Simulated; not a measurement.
# Run report: BaTiO3, geometry relaxation (part 3 of 3)

The same run, continued: BaTiO3 (P1, 60 atoms in the cell); DFT PBE, scalar-relativistic, plane waves, PAW, no spin polarisation; cutoff 420 eV, 2×2×2 k-mesh, Gaussian smearing of 0.02 eV. The structure derives from a Materials Project entry. It belongs to a series of runs on one base structure; here: the perfect supercell shaken and relaxed.

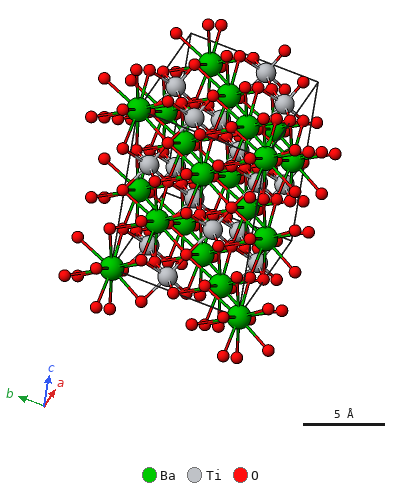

**Figure 1.** The geometry at step 4 of the log (ball-and-stick view of the cell of the calculation, seen at an oblique angle; bonded neighbours outside the cell are drawn too).

## Output, continued
```
  k-point 7: bands = ["-46.5741", "-46.5738", "-46.5736", "-46.5732", "-46.5729", "-46.5728", "-46.5725", "-46.5720", "-46.5719", "-46.5714", ... 90 levels left out ..., "-0.4670", "-0.4663", "-0.4584", "-0.4576", "-0.4539", "-0.4537", "-0.4344", "-0.3960", "-0.3959", "-0.3451", "-0.3449", "-0.3397", "-0.2672", "-0.2670", "-0.2470", "-0.2465", "-0.2303", "-0.2301", "-0.1828", "-0.1547", "-0.1540", "-0.1036", "-0.1005", "-0.1000", "-0.0544", "-0.0542", "-0.0508", "-0.0503", "0.0171",
      "0.0532", "0.0532", "0.0754", "5.6522", "5.7564", "5.7568", "5.7833", "5.7835", "5.8708", "5.9516", "6.1474", "6.1475", "6.2048", "6.2726", "6.2735", "6.2850", "6.2852", "6.3673", "6.3680", "6.4716", "6.4724", "6.6002", "6.6007", "6.6124", "6.6126", "6.6498", "6.6501", "6.8005", "6.8007", "6.8110", "6.8114", "6.9667", "6.9676", "6.9684", "7.0748", "7.0750", "7.0782", "7.0792", "7.0915", "7.1405",
      "7.1442", "7.1443", "7.1684", "7.2609", "7.2622", "7.2642", "7.2648", "7.2956", "7.2960", "7.3049", "7.3051", "7.3589", "7.3591", "7.4227", "7.4230", "7.4623", "7.4624", "7.4850", "7.4857", "7.5221", "7.5694", "7.5708", "7.6705", "7.6707", "7.7222", "7.7228", "7.7301", "7.7305", "7.8395", "7.9797", "8.0378", "8.0801", "8.0802", "8.0960", "8.2203", "8.2210", "8.4863", "8.4863", "8.5983", "8.5989",
      "8.6437", "8.6448", "8.6816", "8.6917", "8.6918", "8.7557", "8.8097", "8.8866", "8.8871", "8.8983", "8.8985", "8.9125", "8.9135", "8.9137", "8.9476", "8.9481", "8.9873", "8.9877", "9.0797", "9.0799", "9.1159", "9.1162", "9.1373", "9.1378", "9.1884", "9.1890", "9.3392", "9.3393", "9.4538", "9.4542", "9.6565", "12.3479", "12.3846", "12.3847", "12.6333", "12.6347", "12.7741", "12.7744", "12.9517", "12.9520",
      "12.9523", "12.9527", "13.1657", "13.1665", "13.1683", "13.1688", "13.2116", "13.2130", "13.2784", "13.2787", "13.3446", "13.3453", "13.4388", "13.4828", "13.4938", "13.4940", "13.4959", "13.5372", "13.5820", "13.5830", "13.6750", "13.6751", "13.7630", "13.7631", "13.7962", "13.7969", "13.8542", "14.1469", "14.4113", "14.4413", "14.4415", "14.5481", "14.5495", "15.1221", "15.1232", "15.2105", "15.2108", "15.6685", "15.6686", "15.6748",
      "15.6754", "15.6799", "15.8034", "15.8037", "15.9166", "15.9169", "15.9773", "15.9777", "16.0592", "16.0596", "16.2043"]
--- Relaxed structure (4 steps of the walk, 4 accepted, 0 SCFs on fresh bases) ---
  F+E_penalty+E_count = -121915.56048855 eV   max|allowed force component| = 1.584e-2 eV/Å
  atoms:
    - { symbol: Ba, position: [0.17190620929976813, 0.4960367574383669, 0.6660449688055399] }
    - { symbol: Ba, position: [0.5052333514601997, 0.49601492081499243, -0.0005766793869437413] }
    - { symbol: Ba, position: [0.5887077485517775, 0.2459200937996765, 0.33275730621116273] }
    - { symbol: Ba, position: [0.6719344490419106, 0.9960521689241533, 0.6661240776426269] }
    - { symbol: Ba, position: [0.8386391284439993, 0.49601808782137274, 0.3327085101037038] }
    - { symbol: Ba, position: [0.9219358574268135, 0.2460136906023651, 0.6660806980637209] }
    - { symbol: Ba, position: [0.25522751748392186, 0.2459957151616923, -0.0005434856609365448] }
    - { symbol: Ba, position: [0.3387085086048681, 0.9958607025680202, 0.3327078150599109] }
    - { symbol: Ba, position: [0.42195897433181717, 0.7460777153074515, 0.6661007228557834] }
    - { symbol: Ba, position: [0.005262950445123593, 0.995985928238644, -0.000595147810323792] }
    - { symbol: Ba, position: [0.0886174305847166, 0.745926336352421, 0.3327094507833626] }
    - { symbol: Ba, position: [0.755285698549348, 0.7459981476334024, -0.0005481066449365679] }
    - { symbol: Ti, position: [0.5559932076401863, 0.36405638010605146, 0.6660817704675462] }
    - { symbol: Ti, position: [0.8893117213558981, 0.36391385729710535, 0.9994412853401687] }
    - { symbol: Ti, position: [0.9726237910190118, 0.11382120722291034, 0.332767893994405] }
    - { symbol: Ti, position: [0.05606384903465994, 0.8640058762224185, 0.6660683949158338] }
    - { symbol: Ti, position: [0.22266402911827596, 0.36372493927168265, 0.3327718990674211] }
    - { symbol: Ti, position: [0.3060756750722854, 0.11403413310010962, 0.6660692401309382] }
    - { symbol: Ti, position: [0.639351758896102, 0.11397572908351072, 0.9993846592350987] }
    - { symbol: Ti, position: [0.7225255413046947, 0.8639267876342449, 0.33276443717863996] }
    - { symbol: Ti, position: [0.8060254729713356, 0.6140051551678488, 0.6661291224508777] }
    - { symbol: Ti, position: [0.389336734649299, 0.8640057563977539, 0.9994061914155554] }
    - { symbol: Ti, position: [0.4725926182224945, 0.6137655813079732, 0.332757559205415] }
    - { symbol: Ti, position: [0.1393253720974819, 0.6139234816277114, 0.99937451124349] }
    - { symbol: O, position: [0.7382617269167969, 0.2585070816889015, 0.504984225275449] }
    - { symbol: O, position: [0.07162538938083722, 0.25838906485587504, 0.838333482133611] }
    - { symbol: O, position: [0.15501480765557102, 0.008406234813949934, 0.1716727159366075] }
    - { symbol: O, position: [0.23829061964477485, 0.7584419105275151, 0.5049318887612404] }
    - { symbol: O, position: [0.4050074306979311, 0.2583896051277031, 0.17166291978347703] }
    - { symbol: O, position: [0.4883067457406277, 0.008425207509390908, 0.504966547733054] }
    - { symbol: O, position: [0.8216409453015344, 0.008460744996754976, 0.8382885012648482] }
    - { symbol: O, position: [0.9049341091070789, 0.7584767539259413, 0.17167217416529237] }
    - { symbol: O, position: [0.9882524369804597, 0.5084648434402652, 0.5050518369777178] }
    - { symbol: O, position: [0.5716296983817023, 0.7584743680611286, 0.8383002211623813] }
    - { symbol: O, position: [0.654965301397469, 0.5083930934854545, 0.17167778357611885] }
    - { symbol: O, position: [0.32157777676118826, 0.5083801305213028, 0.8382840060142691] }
    - { symbol: O, position: [0.5771551884768524, 0.25847798369451574, 0.8271976010652898] }
    - { symbol: O, position: [0.9105395142050092, 0.25847078166191884, 0.16053167848664984] }
    - { symbol: O, position: [0.9938737480384165, 0.008414807318207207, 0.4938150317373322] }
    - { symbol: O, position: [0.07725854186002296, 0.7584451947892015, 0.8271532559423647] }
    - { symbol: O, position: [0.2438938121858507, 0.258407250382745, 0.4938928354879634] }
    - { symbol: O, position: [0.3271832318604359, 0.00842406297684506, 0.8271838294173136] }
    - { symbol: O, position: [0.6605908001382119, 0.008410859015096972, 0.16046378031016356] }
    - { symbol: O, position: [0.7438458233379498, 0.758494622806536, 0.4938465494354207] }
    - { symbol: O, position: [0.8271660014895925, 0.5084372955387173, 0.8272187154447563] }
    - { symbol: O, position: [0.41061904562120805, 0.75846684350236, 0.16046465444392416] }
    - { symbol: O, position: [0.49384644960981633, 0.50840416573544, 0.4938868438436854] }
    - { symbol: O, position: [0.1604804020611207, 0.5084443478612977, 0.16049258506183578] }
    - { symbol: O, position: [0.6582626978798023, 0.5066218824936313, 0.6661235932256473] }
    - { symbol: O, position: [0.9916271038624431, 0.5066144347589503, -0.0005274549433354163] }
    - { symbol: O, position: [0.07508670438569524, 0.2566164213084492, 0.33280557939556965] }
    - { symbol: O, position: [0.15833165749277547, 0.0065780945614915265, 0.6660132385266493] }
    - { symbol: O, position: [0.3250906897214222, 0.5066054395857882, 0.3327349348018792] }
    - { symbol: O, position: [0.408300627684968, 0.25655614009446825, 0.6660765266071544] }
    - { symbol: O, position: [0.7416893270685443, 0.2565898575729239, -0.000590318235565823] }
    - { symbol: O, position: [0.8250392344752044, 0.00668717706879024, 0.33272175523501235] }
    - { symbol: O, position: [0.908302034151057, 0.7566059813482613, 0.6661058458995727] }
    - { symbol: O, position: [0.49166965626714787, 0.006654106258875886, -0.0006168848899238328] }
    - { symbol: O, position: [0.575059378109823, 0.7566005200539839, 0.33276998783181966] }
    - { symbol: O, position: [0.2416981451446628, 0.7565586070554398, -0.0005606878833048968] }
```

This output came from the following input.

## Input
```yaml
crystal:
  lattice:
    - [-7.9450105148, 0.0, 5.830770831]
    - [-7.9450105148, 0.0, -5.830770831]
    - [-3.9725052574, -8.6713335263, 2.9153854155]
  atoms:
    - { symbol: Ba, position: [0.1654318469, 0.4938610007, 0.6737583457] }
    - { symbol: Ba, position: [0.5018713374, 0.4955558803, -0.0005381322] }
    - { symbol: Ba, position: [0.5910878358, 0.2468414623, 0.3358486824] }
    - { symbol: Ba, position: [0.6701493911, 0.994068932, 0.6683389967] }
    - { symbol: Ba, position: [0.8407410178, 0.4971951414, 0.334241007] }
    - { symbol: Ba, position: [0.9135288625, 0.2526539608, 0.6700153004] }
    - { symbol: Ba, position: [0.2495076335, 0.2527622272, 0.0035361088] }
    - { symbol: Ba, position: [0.3353156221, 0.9927650287, 0.3355150739] }
    - { symbol: Ba, position: [0.4223705583, 0.7416939195, 0.665687368] }
    - { symbol: Ba, position: [0.0146414257, 0.9900176957, -0.0050177751] }
    - { symbol: Ba, position: [0.0927582905, 0.7397425768, 0.3306659698] }
    - { symbol: Ba, position: [0.761643289, 0.7409918474, -0.0076142657] }
    - { symbol: Ti, position: [0.5535292168, 0.3601213761, 0.6627270923] }
    - { symbol: Ti, position: [0.8850525171, 0.3624409584, 1.0042345539] }
    - { symbol: Ti, position: [0.973132709, 0.1113227903, 0.3350634989] }
    - { symbol: Ti, position: [0.0496146867, 0.8666941551, 0.6713176533] }
    - { symbol: Ti, position: [0.2245281784, 0.3697473817, 0.3369234407] }
    - { symbol: Ti, position: [0.3094629694, 0.1110973177, 0.6721455232] }
    - { symbol: Ti, position: [0.6308693178, 0.1201408739, 1.0001485753] }
    - { symbol: Ti, position: [0.7213823324, 0.8586080693, 0.3396824747] }
    - { symbol: Ti, position: [0.8034827752, 0.6150705489, 0.6673878686] }
    - { symbol: Ti, position: [0.3968462663, 0.8621986634, 0.99630406] }
    - { symbol: Ti, position: [0.4677910294, 0.613966563, 0.33615577] }
    - { symbol: Ti, position: [0.1424986539, 0.6168660038, 0.991061736] }
    - { symbol: O, position: [0.7402996877, 0.2527489596, 0.5073693742] }
    - { symbol: O, position: [0.0743387201, 0.258275753, 0.8339777644] }
    - { symbol: O, position: [0.1562804906, 0.007951675, 0.1743720517] }
    - { symbol: O, position: [0.2334380495, 0.7654218729, 0.5003267467] }
    - { symbol: O, position: [0.4060384799, 0.2604899434, 0.1705618751] }
    - { symbol: O, position: [0.4978520085, 0.007632551, 0.4919685132] }
    - { symbol: O, position: [0.8178297949, 0.0148393201, 0.842190463] }
    - { symbol: O, position: [0.9057742004, 0.7558532716, 0.1662277851] }
    - { symbol: O, position: [0.9888296661, 0.5153496282, 0.5069950247] }
    - { symbol: O, position: [0.5757112563, 0.7545179784, 0.8348909123] }
    - { symbol: O, position: [0.6530884768, 0.5060341298, 0.1782520921] }
    - { symbol: O, position: [0.3195044248, 0.5058647746, 0.832156953] }
    - { symbol: O, position: [0.5878060557, 0.2562891728, 0.8274798598] }
    - { symbol: O, position: [0.9177758375, 0.2588350582, 0.1568211868] }
    - { symbol: O, position: [0.9954428015, 0.0134811961, 0.4899704273] }
    - { symbol: O, position: [0.0783905221, 0.7522417679, 0.8291864628] }
    - { symbol: O, position: [0.245899032, 0.2569700006, 0.4934315478] }
    - { symbol: O, position: [0.322323594, 0.0084212098, 0.8305729277] }
    - { symbol: O, position: [0.6631314057, 0.0041433412, 0.1530341507] }
    - { symbol: O, position: [0.7365241647, 0.763719968, 0.4974691926] }
    - { symbol: O, position: [0.8312635364, 0.5126804906, 0.8210325668] }
    - { symbol: O, position: [0.4149759684, 0.7640974448, 0.160420309] }
    - { symbol: O, position: [0.4819365142, 0.5114136522, 0.4973519137] }
    - { symbol: O, position: [0.1610052416, 0.5078335927, 0.1630617866] }
    - { symbol: O, position: [0.6528721643, 0.5038797054, 0.6662107589] }
    - { symbol: O, position: [0.9893432936, 0.5053188801, -0.0015580962] }
    - { symbol: O, position: [0.0808737525, 0.2558562998, 0.3307739486] }
    - { symbol: O, position: [0.1548978961, -0.0041587108, 0.6658622189] }
    - { symbol: O, position: [0.3255691157, 0.5126114343, 0.3285694372] }
    - { symbol: O, position: [0.4077261032, 0.2577894118, 0.6622234615] }
    - { symbol: O, position: [0.744360629, 0.2496520467, 0.0051781833] }
    - { symbol: O, position: [0.8317863701, 0.0088790516, 0.3248461506] }
    - { symbol: O, position: [0.904992017, 0.7658297863, 0.6675582595] }
    - { symbol: O, position: [0.4877256375, 0.0067478708, 0.0040083496] }
    - { symbol: O, position: [0.5772076729, 0.7567746034, 0.336283668] }
    - { symbol: O, position: [0.2413720544, 0.7601435592, -0.0016502799] }
basis:
  ecutwfc: 420
  xc_grid: 2
kpoints:
  mp_grid: { grid: [2, 2, 2], shift: [0.0, 0.0, 0.0] }
hamiltonian:
  xc: pbe
scf:
  occupations: { method: gaussian, width: 0.02 }
output:
  forces: true
  stress: false
  eigenvalues: true
relax:
  adjacent_minimum: "off"
  f_tol: 0.03
  max_steps: 25
```

Run as:
```bash
dft run input.yaml --threads 8 --pin off --max-ram 16384MiB --backend cpu --events-out ev --progress --plain --runs-dir out
```

## Key numbers

| quantity | value |
| --- | --- |
| outcome | converged |
| space group (tolerance 0.01 Å) | P1 (1) → Cm (8) |
| electrons treated | 480 |
| free energy | −121915.5605 eV |
| Fermi energy | 10.909 eV |
| gap on the k-point mesh | 2.41 eV |
| final volume | 803.41 Å³ |
| largest force (length of the vector) at the end | 0.016 eV/Å |
| final cell | a = 9.855 Å, b = 9.855 Å, c = 9.974 Å, α = 81.48°, β = 60.39°, γ = 72.55° |
| hardware | 8 threads of Arm Neoverse N1, 24 GiB of memory available, shared host |
| wall time | 3 min (CPU time 23 min) |
| peak memory | 8.3 GiB |
